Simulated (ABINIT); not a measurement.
# Fe (Fmmm) in ABINIT: single point with PBE

Aim: the single point of Fe with PBE.

All numbers are computed with ABINIT 10.8.3 (patched build); they aren't measurements. Logs are shortened: lines on timing, memory, paths and dates and some standing lists are left out, and cuts for length are marked. The log counts tension as positive stress, the text compression.

### 1 The crystal as given

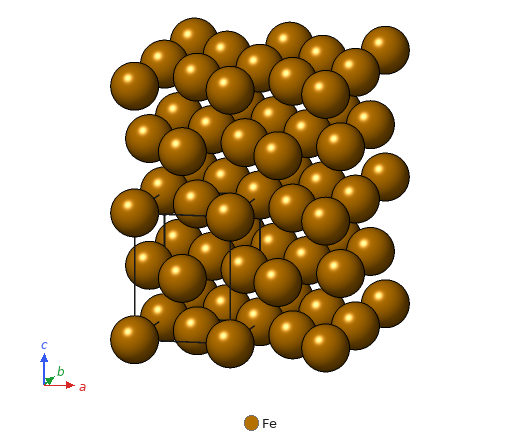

The structure, seen slightly off an axis (iron orange).

### 2 Single point, PBE, collinear spin, ferromagnetic start

Contents of run.abi:

```
# Pseudopotentials
pp_dirpath "./"
pseudos "Fe.GGA_PBE-JTH.xml"

# Structure
acell 5.2205685297 4.6699410662 4.6349071117
rprim
     0.0000000000     0.7028652530     0.7113230181
     0.6063546897     0.0000000000     0.7951943098
     0.6109379536     0.7916784807     0.0000000000
ntypat 1
znucl 26
natom 1
typat 1
xred
     0.0000000000     0.0000000000     0.0000000000
chkprim 0
chksymtnons 0
tolsym 1.0e-6

# Plane-wave basis
ecut 707.496042 eV
pawecutdg 48.0
pawxcdev 0

# k points
kptopt 1
ngkpt 13 13 13
nshiftk 1
shiftk 0.0 0.0 0.0

# Exchange and correlation
ixc 11

# Bands and occupations
nband 13
occopt 3
tsmear 0.05 eV

# Spin
nsppol 2
spinat
     0.0000000000     0.0000000000     5.0000000000

# SCF cycle
nstep 100
tolvrs 1.0e-9

# Output
iomode 3
prtwf 0
prtden 0
prteig 0
prtebands 0
enunit 1
```

Potentials or basis: JTH PAW PBE v2.0.

Run with:

```console
$ abinit run.abi > log 2>&1
```

run.abo:

```text
.Version 10.8.3 of ABINIT
 Symmetries : space group Fm m m (# 69); Bravais oF (face-center ortho.)
================================================================================
 Values of the parameters that define the memory need of the present run
     intxc =       0    ionmov =       0      iscf =      17    lmnmax =      18
     lnmax =       6     mgfft =      24  mpssoang =       3    mqgrid =    3001
     natom =       1  nloc_mem =       2    nspden =       2   nspinor =       1
    nsppol =       2      nsym =       8    n1xccc =       1    ntypat =       1
    occopt =       3   xclevel =       2
       mpw =         506          nfft =       13824          nkpt =         343
 PAW method is used; the additional fine FFT grid is defined by:
   mgfftf=        36    nfftf =     46656
================================================================================
================================================================================

--------------------------------------------------------------------------------
------------- Echo of variables that govern the present computation ------------
--------------------------------------------------------------------------------
 -outvars: echo values of preprocessed input variables --------
            acell      5.2205685297E+00  4.6699410662E+00  4.6349071117E+00 Bohr
              amu      5.58470000E+01
          chkprim           0
      chksymtnons           0
             ecut      2.60000000E+01 Hartree
           enunit           1
                       outvar_i_n : Printing only first  50 k-points.
              ixc          11
                       outvar_i_n : Printing only first  50 k-points.
         kptrlatt       13    0    0      0   13    0      0    0   13
          kptrlen      6.02537925E+01
            natom           1
            nband          13
            ngfft          24      24      24
          ngfftdg          36      36      36
             nkpt         343
           nspden           2
           nsppol           2
            nstep         100
             nsym           8
           ntypat           1
                       prtocc : prtvol=0, do not print more k-points.
                       1.000000  1.000000  1.000000  1.000000  1.000000  1.000000
                       1.000000  1.000000  0.000000  0.000000  0.000000  0.000000
                       0.000000
                       1.000000  1.000000  1.000000  1.000000  1.000000  1.000000
                       1.000000  1.000000  0.000000  0.000000  0.000000  0.000000
                       0.000000
                       1.000000  1.000000  1.000000  1.000000  1.000000  1.000000
                       1.000000  1.000000  0.000000  0.000000  0.000000  0.000000
                       0.000000
                       1.000000  1.000000  1.000000  1.000000  1.000000  1.000000
                       1.000000  1.000000  0.000000  0.000000  0.000000  0.000000
                       0.000000
                       1.000000  1.000000  1.000000  1.000000  1.000000  1.000000
                       1.000000  1.000000  0.000000  0.000000  0.000000  0.000000
                       0.000000
                       1.000000  1.000000  1.000000  1.000000  1.000000  1.000000
                       1.000000  1.000000  0.000000  0.000000  0.000000  0.000000
[... 118 lines left out ...]
                       1.000000  1.000000  1.000000  1.000000  1.000000  1.000000
                       1.000000  1.000000  0.000000  0.000000  0.000000  0.000000
                       0.000000
                       1.000000  1.000000  1.000000  1.000000  1.000000  1.000000
                       1.000000  1.000000  0.000000  0.000000  0.000000  0.000000
                       0.000000
                       1.000000  1.000000  1.000000  1.000000  1.000000  1.000000
                       1.000000  1.000000  0.000000  0.000000  0.000000  0.000000
                       0.000000
                       1.000000  1.000000  1.000000  1.000000  1.000000  1.000000
                       1.000000  1.000000  0.000000  0.000000  0.000000  0.000000
                       0.000000
                       1.000000  1.000000  1.000000  1.000000  1.000000  1.000000
                       1.000000  1.000000  0.000000  0.000000  0.000000  0.000000
                       0.000000
                       prtocc : prtvol=0, do not print more k-points.
           occopt           3
        pawecutdg      4.80000000E+01 Hartree
         pawxcdev           0
           prtden           0
        prtebands           0
           prteig           0
            prtwf           0
            rprim      0.0000000000E+00  7.0286525300E-01  7.1132301810E-01
                       6.0635468970E-01  0.0000000000E+00  7.9519430980E-01
                       6.1093795360E-01  7.9167848070E-01  0.0000000000E+00
          spgroup          69
           spinat      0.0000000000E+00  0.0000000000E+00  5.0000000000E+00
           tolsym      1.00000000E-06
           tolvrs      1.00000000E-09
           tsmear      1.83746611E-03 Hartree
            typat      1
           useylm           1
                       outvars : Printing only first  50 k-points.
            znucl       26.00000
[... 79 lines left out ...]

 At SCF step   15       nres2   =  2.38E-10 < tolvrs=  1.00E-09 =>converged.

 Cartesian components of stress tensor (hartree/bohr^3)
  sigma(1 1)=  2.41019384E-04  sigma(3 2)=  1.65037993E-12
  sigma(2 2)= -5.27429509E-05  sigma(3 1)= -4.80103836E-12
  sigma(3 3)= -1.81299468E-06  sigma(2 1)=  2.69445682E-12

--- !ResultsGS
iteration_state: {dtset: 1, }
comment   : Summary of ground state results
lattice_vectors:
- [  0.0000000,   3.6693562,   3.7135106, ]
- [  2.8316407,   0.0000000,   3.7135106, ]
- [  2.8316407,   3.6693562,   0.0000000, ]
lattice_lengths: [   5.22057,    4.66994,    4.63491, ]
lattice_angles: [ 68.257,  56.190,  55.553, ] # degrees, (23, 13, 12)
lattice_volume:   7.7168965E+01
convergence: {deltae: -3.075E-11, res2:  2.379E-10, residm:  2.874E-04, diffor: null, }
etotal    :  -1.24441189E+02
entropy   :   0.00000000E+00
fermie    :   3.34319315E-01
cartesian_stress_tensor: # hartree/bohr^3
- [  2.41019384E-04,   2.69445682E-12,  -4.80103836E-12, ]
- [  2.69445682E-12,  -5.27429509E-05,   1.65037993E-12, ]
- [ -4.80103836E-12,   1.65037993E-12,  -1.81299468E-06, ]
pressure_GPa:  -1.8286E+00
xred      :
- [  0.0000E+00,   0.0000E+00,   0.0000E+00, Fe]
cartesian_forces: # hartree/bohr
- [ -0.00000000E+00,  -0.00000000E+00,  -0.00000000E+00, ]
force_length_stats: {min:   0.00000000E+00, max:   0.00000000E+00, mean:   0.00000000E+00, }
...

 Integrated electronic and magnetization densities in atomic spheres:
 ------------------------------------------------------------------------------------------------------------
 Radius=ratsph(iatom), smearing ratsm=  0.0000. Diff(up-dn)=approximate z local magnetic moment.
    Atom    Radius    up_density   dn_density  Total(up+dn)  Diff(up-dn)
    1 Fe   2.11532     8.319834     6.093371     14.413205     2.226463
 ------------------------------------------------------------------------------------------------------------
  Sum:                 8.319834     6.093371     14.413205     2.226463
 Total magnetization (from the atomic spheres):                2.226463
 Total magnetization (exact up - dn):                          2.173028

================================================================================

 ----iterations are completed or convergence reached----

 Mean square residual over all n,k,spin=   99.053E-09; max=  28.741E-05
 reduced coordinates (array xred) for    1 atoms
       0.000000000000      0.000000000000      0.000000000000
 rms dE/dt=  0.0000E+00; max dE/dt=  0.0000E+00; dE/dt below (all hartree)
    1       0.000000000000      0.000000000000      0.000000000000

 cartesian coordinates (angstrom) at end:
    1      0.00000000000000     0.00000000000000     0.00000000000000

 cartesian forces (hartree/bohr) at end:
    1     -0.00000000000000    -0.00000000000000    -0.00000000000000
 frms,max,avg= 0.0000000E+00 0.0000000E+00   0.000E+00  0.000E+00  0.000E+00 h/b

 cartesian forces (eV/Angstrom) at end:
    1     -0.00000000000000    -0.00000000000000    -0.00000000000000
 frms,max,avg= 0.0000000E+00 0.0000000E+00   0.000E+00  0.000E+00  0.000E+00 e/A
 length scales=  5.220568529700  4.669941066200  4.634907111700 bohr
              =  2.762605892000  2.471226386817  2.452687216500 angstroms
 Fermi (or HOMO) energy (eV) =   9.09729   Average Vxc (eV)= -12.73605
 Eigenvalues (   eV  ) for nkpt= 343  k points, SPIN UP:
 kpt#   1, nband= 13, wtk=  0.00046, kpt=  0.0000  0.0000  0.0000 (reduced coord)
 -79.02437  -44.82354  -44.81751  -44.81316    0.60836    6.65432    6.74204    7.06911
   7.75716    8.14059   32.58879   34.07185   34.32888
 prteigrs : prtvol=0 or 1, do not print more k-points.

 Eigenvalues (   eV  ) for nkpt= 343  k points, SPIN DOWN:
 kpt#   1, nband= 13, wtk=  0.00046, kpt=  0.0000  0.0000  0.0000 (reduced coord)
 -76.39191  -42.24157  -42.23349  -42.22550    0.76006    8.45323    8.60392    9.10695
  10.39166   11.01000   32.30072   33.85451   34.14899
 prteigrs : prtvol=0 or 1, do not print more k-points.

--- !EnergyTerms
iteration_state     : {dtset: 1, }
comment             : Components of total free energy in Hartree
kinetic             :  1.22147515822691E+01
hartree             :  2.36454911165666E+01
xc                  : -3.42499231375569E+00
Ewald energy        : -8.68344213539769E+01
psp_core            :  6.44404377548034E+00
local_psp           : -6.51498341251214E+01
PAW spherical_terms : -1.13358823152288E+01
internal            : -1.24440843633767E+02
'-kT*entropy'       : -3.44942597908450E-04
total_energy        : -1.24441188576365E+02
total_energy_eV     : -3.38621724726041E+03
...

--- !EnergyTermsDC
iteration_state     : {dtset: 1, }
comment             : '"Double-counting" decomposition of free energy'
band_energy         : -1.33406157979246E+01
Ewald energy        : -8.68344213539769E+01
psp_core            :  6.44404377548034E+00
xc_dc               : -2.26094184086315E+01
PAW spherical_terms : -8.10043259533717E+00
internal            : -1.24440844380390E+02
'-kT*entropy'       : -3.44942597908450E-04
total_energy_dc     : -1.24441189322988E+02
total_energy_dc_eV  : -3.38621726757706E+03
...

--- !EnergyTermsWithPAWCore
iteration_state     : {dtset: 1, }
comment             : 'Components of total free energy, including PAW core contributions'
Total energy        : -1.27278424551032E+03
Total energy DC     : -1.27278424625694E+03
Total energy (eV)   : -3.46342237123807E+04
Total energy DC (eV): -3.46342237326973E+04
...

 Cartesian components of stress tensor (hartree/bohr^3)
  sigma(1 1)=  2.41019384E-04  sigma(3 2)=  1.65037993E-12
  sigma(2 2)= -5.27429509E-05  sigma(3 1)= -4.80103836E-12
  sigma(3 3)= -1.81299468E-06  sigma(2 1)=  2.69445682E-12

-Cartesian components of stress tensor (GPa)         [Pressure= -1.8286E+00 GPa]
- sigma(1 1)=  7.09103510E+00  sigma(3 2)=  4.85558539E-08
- sigma(2 2)= -1.55175119E+00  sigma(3 1)= -1.41251425E-07
- sigma(3 3)= -5.33401452E-02  sigma(2 1)=  7.92736564E-08

== END DATASET(S) ==============================================================
================================================================================

 -outvars: echo values of variables after computation  --------
            acell      5.2205685297E+00  4.6699410662E+00  4.6349071117E+00 Bohr
           etotal     -1.2444118932E+02
            fcart     -0.0000000000E+00 -0.0000000000E+00 -0.0000000000E+00
            rprim      0.0000000000E+00  7.0286525300E-01  7.1132301810E-01
                       6.0635468970E-01  0.0000000000E+00  7.9519430980E-01
                       6.1093795360E-01  7.9167848070E-01  0.0000000000E+00
           strten      2.4101938410E-04 -5.2742950929E-05 -1.8129946837E-06
                       1.6503799308E-12 -4.8010383550E-12  2.6944568159E-12
 Calculation completed.
```

Wall time 2.7 min (1 thread of Arm Neoverse V1, shared host); peak memory 0.21 GiB.

Results:

| Property | Result |
| --- | --- |
| Free energy | -3386.2173 eV |
| Pressure | -1.8 GPa |
| Band gap on the k mesh | none (metal or under the smearing width) |
| Net moment | 2.17 μB per cell |
| Site moments | Fe +2.23 μB |
| Valence electrons inside the program's atomic spheres | Fe 14.41 (radii [1.1194] Å) |

Stress tensor (GPa, compression positive):
```
-7.09  0.00  0.00
 0.00  1.55  0.00
 0.00  0.00  0.05
```

### 3 For comparison

An earlier run on the cell as given: functional PBE; potentials or basis JTH PAW PBE v2.0; cutoff 707 eV; k mesh 13 × 13 × 13; occupations fermi-dirac, width 0.05 eV; collinear spin, ferromagnetic start; starting moments [3.0] μB.

- Pressure: -1.8 GPa
- Band gap on the k mesh: none (metal or under the smearing width)
- Net moment: 2.17 μB per cell
- Site moments: Fe +2.23 μB
- Valence electrons inside the program's atomic spheres: Fe 14.41 (radii [1.1194] Å)
